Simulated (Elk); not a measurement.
**Al: 6 runs along one coordinate**

System: Al (1 atom in the cell).
Method: Kohn-Sham DFT of a periodic cell, PBEsol, APW+lo converged, no spin polarisation (Elk 11.2.3 (patched build)).

The 6 runs differ only in the geometry, by an even scaling of the cell at fixed fractional positions. The structure derives from a Materials Project entry.

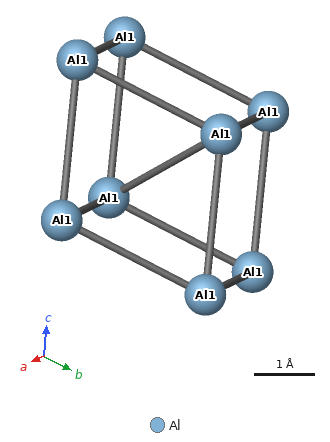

Figure 1. The structure of run 4 (ball-and-stick view of the cell of the calculation, seen slightly off an axis; atoms are numbered from 1 in the order of the input). An atom can appear more than once, as a periodic image.

**Input of run 4**
```
tasks
  0

xctype
  22

rgkmax
  10.0

gmaxvr
  20.0

lmaxapw
  10

lmaxo
  8

nrmtscf
  1.5

nxlo
  2

lorbcnd
  .true.

nempty
  8

epspot
  1e-06

epsengy
  1e-05

maxscl
  120

stype
  3

swidth
  0.001837466

tforce
  .true.

sppath
  './'

avec
  -3.02688180103 3.02688180103 3.02688180103
  3.02688180103 -3.02688180103 3.02688180103
  3.02688180103 3.02688180103 -3.02688180103

atoms
  1
  'Al.in'
  1
  0.0000000000 0.0000000000 0.0000000000   0.000 0.000 0.000

ngridk
  12 12 12
```

Command:
```bash
OMP_NUM_THREADS=2 elk
```

Lattice vectors (Å) and fractional positions of run 4:
```
  -1.601757    1.601757    1.601757
   1.601757   -1.601757    1.601757
   1.601757    1.601757   -1.601757
Al  0.000000  0.000000  0.000000
```

Run 3 has the same physical settings and fractional positions; its lattice vectors (Å) are:
```
  -1.580539    1.580539    1.580539
   1.580539   -1.580539    1.580539
   1.580539    1.580539   -1.580539
```

**Results, with one run withheld**

```csv
run,volume per atom (Å³),"free energy per atom, from the lowest run given (meV)"
1,15.149,32.97
2,15.471,19.09
3,15.793,?
4,16.438,0.00
5,16.760,0.03
6,17.083,2.78
```

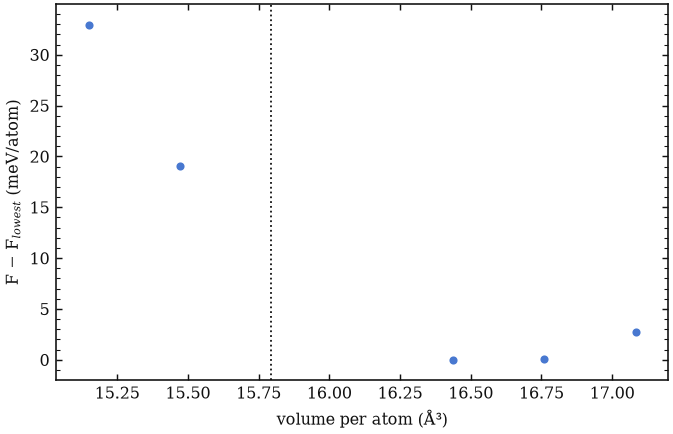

Figure 2. Free energy per atom of the runs given; the dotted line marks run 3.

What should run 3 give?

A cubic polynomial in V^(−2/3) (the Birch–Murnaghan form), fitted to the 5 runs given, misses them by under 0.01 meV per atom. With x = V^(−2/3) − 0.15651 Å⁻², it reads F = 2.4825 + 2014.5 x + 3.5945e+05 x² + 215.19 x³ (meV per atom). At run 3 it gives 9.21 meV per atom, and the run itself gives 9.23. The fit has its minimum at 16.594 Å³ per atom, where V d²F/dV² gives 72.9 GPa: the bulk modulus at this level, since symmetry fixes the shape and the positions.

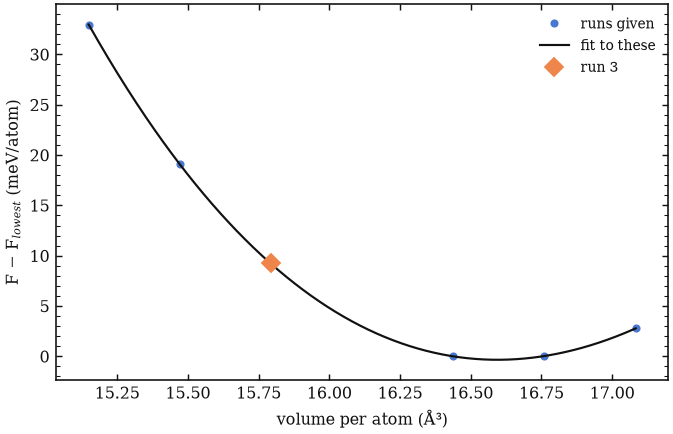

Figure 3. The fit and the withheld run.

**End of the output (run 3)**
```
[...]
 exchange                    :     -17.567508287221
 correlation                 :    -0.58886675889470
 electron entropic           :    -0.15478652890781E-03
 total energy                :     -242.34233233388



Charges :
 core                        :    4.000000000
 valence                     :    9.000000000
 interstitial                :    1.745289989
 muffin-tins (core leakage)
  species : 1 (Al)
   atom 1                    :    11.25471001     (  0.4827830551E-03)
 total in muffin-tins        :    11.25471001
 total calculated charge     :    12.99951793
 total charge                :    13.00000000
 error                       :   0.4820650484E-03

┌──────────────────────────────┐
│ Self-consistent loop stopped │
└──────────────────────────────┘

Warning : core states of species 1 leak from the muffin-tin :   0.4827830551E-03

Wrote STATE.OUT

Warning : forces can be off the total's slope at a low rgkmax or by a GGA

Forces :
 species :    1 (Al)
  atom :    1
   Hellmann-Feynman          :     0.00000000    0.00000000   -0.00000000
   IBS                       :     0.00000000   -0.00000000    0.00000000
   total force               :     0.00000000    0.00000000    0.00000000
   total magnitude           :     0.00000000
```

The program warns: core states of species 1 leak from the muffin-tin; forces can be off the total's slope: 2 to 8 per cent in diamond at rgkmax 7 and under, 4e-4 Ha/bohr in iron by PBE: check them with a larger rgkmax.

Time and hardware: 6 timed runs behind this (PBEsol equation of state) needed 14 to 16 s of wall time each (median 14 s), on 2 threads of Arm Neoverse V1. The hosts were shared, so the times are rough.
